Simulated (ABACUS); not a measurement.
## Geometry relaxation, with input and output: LiCl (part 2 of 2)

The same run, continued: LiCl (2 atoms in the cell); Kohn-Sham DFT of a periodic cell, PBE, PseudoDojo NC SR 0.5 PBE stringent, no spin polarisation (ABACUS 3.10.1); cutoff 1360.57 eV, 8×8×8 k-mesh, fermi-dirac of 0.05 eV. The structure derives from an entry of the Crystallography Open Database. The settings are looser than a standard set-up, so the numbers are not reference values.

Geometry of the input (Å; fractional positions):
```
0.0000  2.5648  2.5648
2.5648  0.0000  2.5648
2.5648  2.5648  0.0000
Cl 0.5000  0.5000  0.5000
Li 0.0000  0.0000  0.0000
```

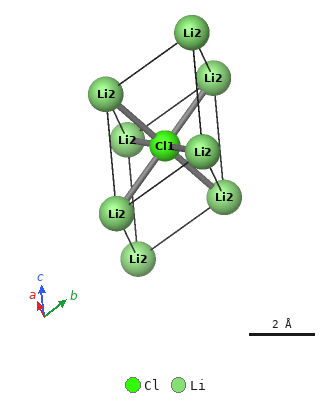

Figure 1. The geometry at step 2 of the log (ball-and-stick view of the cell of the calculation, seen at an oblique angle; atoms are numbered from 1 in the order of the input).

**Output, continued**
```
 LCAO ALGORITHM --------------- ION=   1  ELEC=   1--------------------------------

 Density error is 0.104519220633
----------------------------------------------------------
     Energy           Rydberg                 eV
----------------------------------------------------------
 E_KohnSham     -47.6009194776       -647.6437349340
 E_Harris       -46.8570104469       -637.5223333233
 E_Fermi        0.4049421636         5.5095207861
----------------------------------------------------------

 LCAO ALGORITHM --------------- ION=   1  ELEC=   2--------------------------------

 Density error is 0.0293782161822
----------------------------------------------------------
     Energy           Rydberg                 eV
----------------------------------------------------------
 E_KohnSham     -47.6034201794       -647.6777587279
 E_Harris       -47.4051333137       -644.9799275160
 E_Fermi        0.4480358421         6.0958403608
----------------------------------------------------------

 LCAO ALGORITHM --------------- ION=   1  ELEC=   3--------------------------------

 Density error is 0.00369230442863
----------------------------------------------------------
     Energy           Rydberg                 eV
----------------------------------------------------------
 E_KohnSham     -47.6040088102       -647.6857674614
 E_Harris       -47.5999383297       -647.6303857328
 E_Fermi        0.4659241699         6.3392235469
----------------------------------------------------------

 LCAO ALGORITHM --------------- ION=   1  ELEC=   4--------------------------------

 Density error is 0.000191376480967
----------------------------------------------------------
     Energy           Rydberg                 eV
----------------------------------------------------------
 E_KohnSham     -47.6040093192       -647.6857743863
 E_Harris       -47.6036472422       -647.6808480762
 E_Fermi        0.4673017854         6.3579669677
----------------------------------------------------------

 LCAO ALGORITHM --------------- ION=   1  ELEC=   5--------------------------------

 Density error is 6.60391265347e-05
----------------------------------------------------------
     Energy           Rydberg                 eV
----------------------------------------------------------
 E_KohnSham     -47.6040093384       -647.6857746471
 E_Harris       -47.6044865637       -647.6922676311
 E_Fermi        0.4673894331         6.3591594752
----------------------------------------------------------

 LCAO ALGORITHM --------------- ION=   1  ELEC=   6--------------------------------

 Density error is 5.23198243047e-06
----------------------------------------------------------
     Energy           Rydberg                 eV
----------------------------------------------------------
 E_KohnSham     -47.6040093408       -647.6857746794
 E_Harris       -47.6040391346       -647.6861800455
 E_Fermi        0.4673413705         6.3585055495
----------------------------------------------------------

 LCAO ALGORITHM --------------- ION=   1  ELEC=   7--------------------------------

 Density error is 4.9460131757e-07
----------------------------------------------------------
     Energy           Rydberg                 eV
----------------------------------------------------------
 E_KohnSham     -47.6040093408       -647.6857746795
 E_Harris       -47.6040061563       -647.6857313534
 E_Fermi        0.4673364820         6.3584390382
----------------------------------------------------------

 LCAO ALGORITHM --------------- ION=   1  ELEC=   8--------------------------------

 Density error is 8.27199083929e-08
----------------------------------------------------------
     Energy           Rydberg                 eV
----------------------------------------------------------
 E_KohnSham     -47.6040093408       -647.6857746795
 E_KS(sigma->0) -47.6040093408       -647.6857746795
 E_Harris       -47.6040100144       -647.6857838452
 E_band         -7.5129319185        -102.2186827776
 E_one_elec     -12.9026384828       -175.5494026005
 E_Hartree      9.0362158682         122.9440241655
 E_xc           -12.7196982454       -173.0603729780
 E_Ewald        -31.0178884807       -422.0200232665
 E_entropy(-TS) -0.0000000000        -0.0000000000
 E_descf        0.0000000000         0.0000000000
 E_exx          0.0000000000         0.0000000000
 E_Fermi        0.4673368455         6.3584439846
----------------------------------------------------------

 charge density convergence is achieved
 final etot is -647.68577468 eV
 EFERMI = 6.3584439846 eV

 STATE ENERGY(eV) AND OCCUPATIONS    NSPIN == 1
 1/29 kpoint (Cartesian) = 0.0000 0.0000 0.0000 (1067 pws)
       1       -43.5707     0.00390625
       2       -10.9444     0.00390625
       3        2.12868     0.00390625
       4        2.12868     0.00390625
       5        2.12868     0.00390625
       6        7.43855    1.62200e-12

 2/29 kpoint (Cartesian) = 0.023507 0.023507 0.023507 (1070 pws)
       1       -43.5705      0.0312500
       2       -10.8718      0.0312500
       3        1.58246      0.0312500
       4        2.08747      0.0312500
       5        2.08747      0.0312500
       6        8.03908    7.88867e-17

 3/29 kpoint (Cartesian) = 0.047014 0.047014 0.047014 (1070 pws)
       1       -43.5700      0.0312500
       2       -10.6809      0.0312500
       3       0.513897      0.0312500
       4        1.98994      0.0312500
       5        1.98994      0.0312500
       6        9.39618    1.28655e-28

 4/29 kpoint (Cartesian) = 0.070521 0.070521 0.070521 (1063 pws)
       1       -43.5695      0.0312500
       2       -10.4475      0.0312500
       3      -0.409696      0.0312500
       4        1.89509      0.0312500
       5        1.89509      0.0312500
       6        11.4635    1.42209e-46

 5/29 kpoint (Cartesian) = 0.094028 0.094028 0.094028 (1069 pws)
       1       -43.5693      0.0156250
       2       -10.3181      0.0156250
       3      -0.794038      0.0156250
       4        1.85657      0.0156250
       5        1.85657      0.0156250
       6        13.4055    9.64123e-64

 6/29 kpoint (Cartesian) = 0.0000 0.0000 0.047014 (1072 pws)
       1       -43.5704      0.0234375
       2       -10.8477      0.0234375
       3        1.57868      0.0234375
       4        1.98326      0.0234375
       5        1.98326      0.0234375
       6        8.23323    1.21831e-18

[... levels at 23 further k points ...]

 correction force for each atom along direction 1 is -1.16693e-15
 correction force for each atom along direction 2 is 2.20953e-14
 correction force for each atom along direction 3 is -1.54050e-15
------------------------------------------------------------------------------------------
 TOTAL-FORCE (eV/Angstrom)
------------------------------------------------------------------------------------------
                       Cl1         0.0000000000         0.0000000000         0.0000000000
                       Li1         0.0000000000         0.0000000000         0.0000000000
------------------------------------------------------------------------------------------

----------------------------------------------------------------
 TOTAL-STRESS (KBAR)
----------------------------------------------------------------
         0.0710281098        -0.0000000000        -0.0000000000
         0.0000000000         0.0710281098        -0.0000000000
         0.0000000000         0.0000000000         0.0710281098
----------------------------------------------------------------
 TOTAL-PRESSURE: 0.071028 KBAR

 --------------------------------------------
 !FINAL_ETOT_IS -647.6857746794913737 eV
 --------------------------------------------
```

**File opt.log**
```
                Step[ FC]          Energy          fmax
BFGSLineSearch:    0[  0]     -647.637132       0.4685
BFGSLineSearch:    1[  1]     -647.680142       0.1518
BFGSLineSearch:    2[  2]     -647.685719       0.0163
BFGSLineSearch:    3[  3]     -647.685775       0.0008
```

**Standard output**
```
ABACUS v3.10.1

               Atomic-orbital Based Ab-initio Computation at UStc

%%%%%%%%%%%%%%%%%%%%%%%%%%%%%%%%%%%%%%%%%%%%%%%%%%%%%%%%%%%%%%%%%%%%%%%%%%%%%%%%%%%%%%%%%%%%%%%%%%%%%%%%%
 Warning: the number of valence electrons in pseudopotential > 1 for Li: [He] 2s1
 Pseudopotentials with additional electrons can yield (more) accurate outcomes, but may be less efficient.
 If you're confident that your chosen pseudopotential is appropriate, you can safely ignore this warning.
%%%%%%%%%%%%%%%%%%%%%%%%%%%%%%%%%%%%%%%%%%%%%%%%%%%%%%%%%%%%%%%%%%%%%%%%%%%%%%%%%%%%%%%%%%%%%%%%%%%%%%%%%

 UNIFORM GRID DIM        : 45 * 45 * 45
 UNIFORM GRID DIM(BIG)   : 15 * 15 * 15
 ---------------------------------------------------------
 Self-consistent calculations for electrons
 ---------------------------------------------------------
 SPIN    KPOINTS         PROCESSORS  THREADS     NBASE
 1       29              4           4           6
 ---------------------------------------------------------
 Use Systematically Improvable Atomic bases
 ---------------------------------------------------------
 ELEMENT ORBITALS        NBASE       NATOM       XC
 Cl      1s1p-7au        4           1
 Li      2s-8au          2           1
 ---------------------------------------------------------
 Initial plane wave basis and FFT box
 ---------------------------------------------------------
 -------------------------------------------
 SELF-CONSISTENT :
 -------------------------------------------
 START CHARGE      : atomic
 ITER       ETOT/eV          EDIFF/eV         DRHO     TIME/s
 GE1     -6.47643735e+02   0.00000000e+00   1.0452e-01   0.09
 GE2     -6.47677759e+02  -3.40237939e-02   2.9378e-02   0.09
 GE3     -6.47685767e+02  -8.00873347e-03   3.6923e-03   0.09
 GE4     -6.47685774e+02  -6.92488240e-06   1.9138e-04   0.09
 GE5     -6.47685775e+02  -2.60768287e-07   6.6039e-05   0.09
 GE6     -6.47685775e+02  -3.23602714e-08   5.2320e-06   0.09
 GE7     -6.47685775e+02  -6.30316428e-11   4.9460e-07   0.09
 GE8     -6.47685775e+02  -9.66742988e-13   8.2720e-08   0.09
----------------------------------------------------------------
 TOTAL-STRESS (KBAR)
----------------------------------------------------------------
         0.0710281098        -0.0000000000        -0.0000000000
         0.0000000000         0.0710281098        -0.0000000000
         0.0000000000         0.0000000000         0.0710281098
----------------------------------------------------------------
 TOTAL-PRESSURE: 0.071028 KBAR
```

**File mulliken.txt**
```
 0
CALCULATE THE MULLIkEN ANALYSIS FOR EACH ATOM
 Total charge:	10
Decomposed Mulliken populations
0                             Zeta of Cl              Spin 1
s                                      0              1.9492
SUM OVER M+Zeta                                       1.9492

pz                                     0              1.8562
px                                     0              1.9430
py                                     0              1.9099
SUM OVER M                                            5.7091
SUM OVER M+Zeta                                       5.7091

SUM OVER M+Zeta+L                                     7.6583

Total Charge on atom:                 Cl              7.6583


1                             Zeta of Li              Spin 1
s                                      0              1.9999
s                                      1              0.3419
SUM OVER M+Zeta                                       2.3417

SUM OVER M+Zeta+L                                     2.3417

Total Charge on atom:                 Li              2.3417
```

**Trajectory as extended XYZ (Å, eV, eV/Å), 4 frames, from step=0 to step=3**
```
2
Lattice="0.0000 2.5648 2.5648 2.5648 0.0000 2.5648 2.5648 2.5648 0.0000" Properties=species:S:1:pos:R:3:forces:R:3 step=0 energy=-647.63713 pressure_GPa=4.45
Cl    2.5648    2.5648    2.5648    0.0000   0.0000   0.0000
Li    0.0000    0.0000    0.0000    0.0000   0.0000   0.0000
2
Lattice="0.0000 2.6256 2.6256 2.6256 0.0000 2.6256 2.6256 2.6256 0.0000" Properties=species:S:1:pos:R:3:forces:R:3 step=1 energy=-647.68014 pressure_GPa=1.34
Cl    2.6256    2.6256    2.6256    0.0000   0.0000   0.0000
Li    0.0000    0.0000    0.0000    0.0000   0.0000   0.0000
2
Lattice="0.0000 2.6552 2.6552 2.6552 0.0000 2.6552 2.6552 2.6552 0.0000" Properties=species:S:1:pos:R:3:forces:R:3 step=2 energy=-647.68572 pressure_GPa=0.14
Cl    2.6552    2.6552    2.6552    0.0000   0.0000   0.0000
Li    0.0000    0.0000    0.0000    0.0000   0.0000   0.0000
2
Lattice="0.0000 2.6588 2.6588 2.6588 0.0000 2.6588 2.6588 2.6588 0.0000" Properties=species:S:1:pos:R:3:forces:R:3 step=3 energy=-647.68577 pressure_GPa=0.01
Cl    2.6588    2.6588    2.6588    0.0000   0.0000   0.0000
Li    0.0000    0.0000    0.0000    0.0000   0.0000   0.0000
```

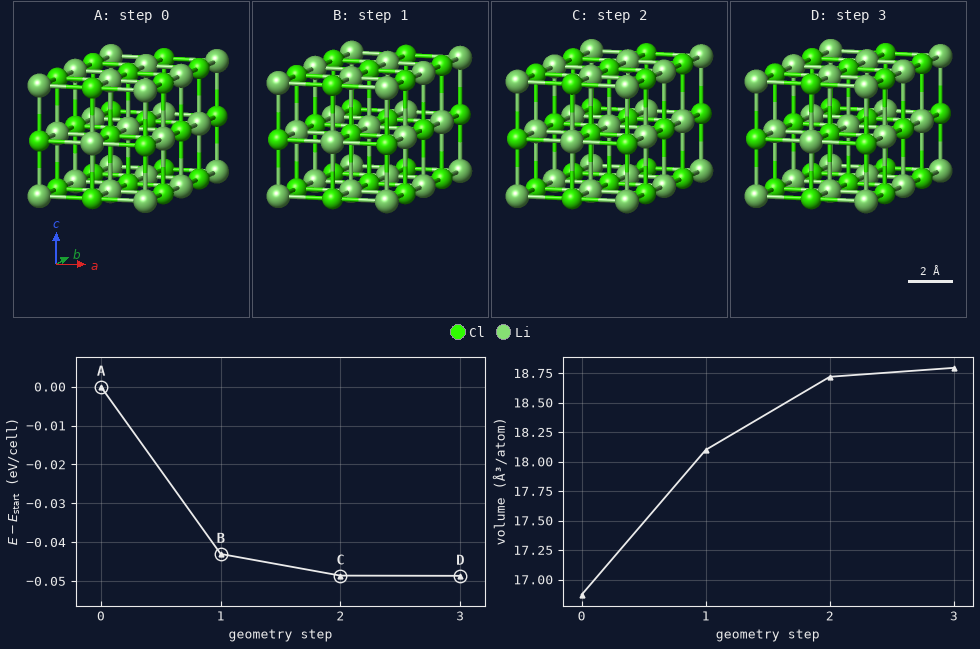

Figure 2. Frames of the relaxation (ball-and-stick view of the cell 4 times as large as that of the calculation, set on its symmetry axes, repeated 1 × 2 × 1, seen slightly off an axis) above the curves, on which the letters mark them (steps are counted from 0).

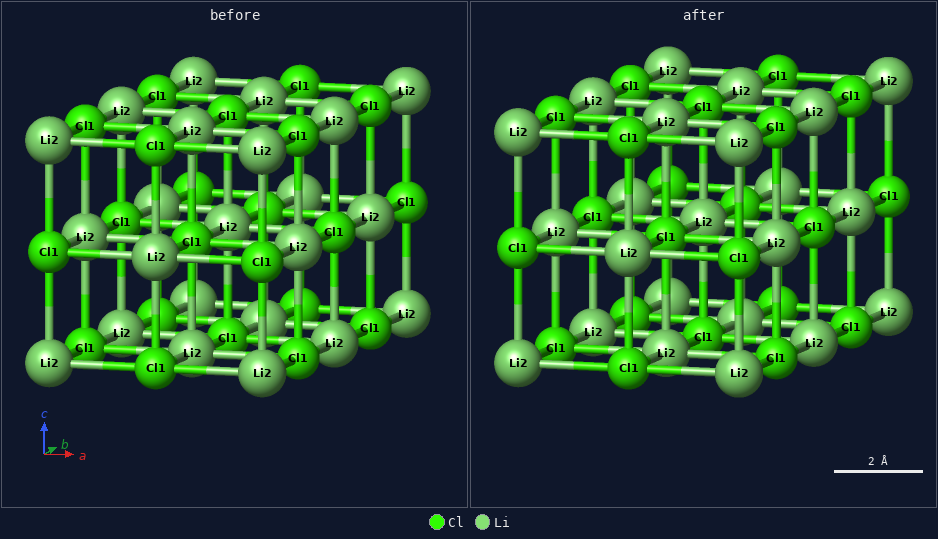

Figure 3. Before (left) and after (right) the relaxation, at one scale (ball-and-stick view of the cell 4 times as large as that of the calculation, set on its symmetry axes, repeated 1 × 2 × 1, seen slightly off an axis). No atom moves by more than 0.005 Å relative to the cell. The volume changes by +11.4 %, with a = b = c 5.130 → 5.318 Å (+3.7 %). Among the contacts that change: Cl1–Li2 2.565 → 2.659 Å. The space group stays Fm-3m (No. 225). Over 3 geometry steps the energy falls by 48.6 meV per cell of the calculation. All forces vanish by symmetry, so only the cell relaxes. Pressure: 4.45 GPa at the start and 0.01 GPa at the end. (Atoms are counted from 1 in the order of the input.)

Hardware used: 4 MPI ranks of AMD EPYC 9R14 (Zen 4). The host was shared with other jobs.
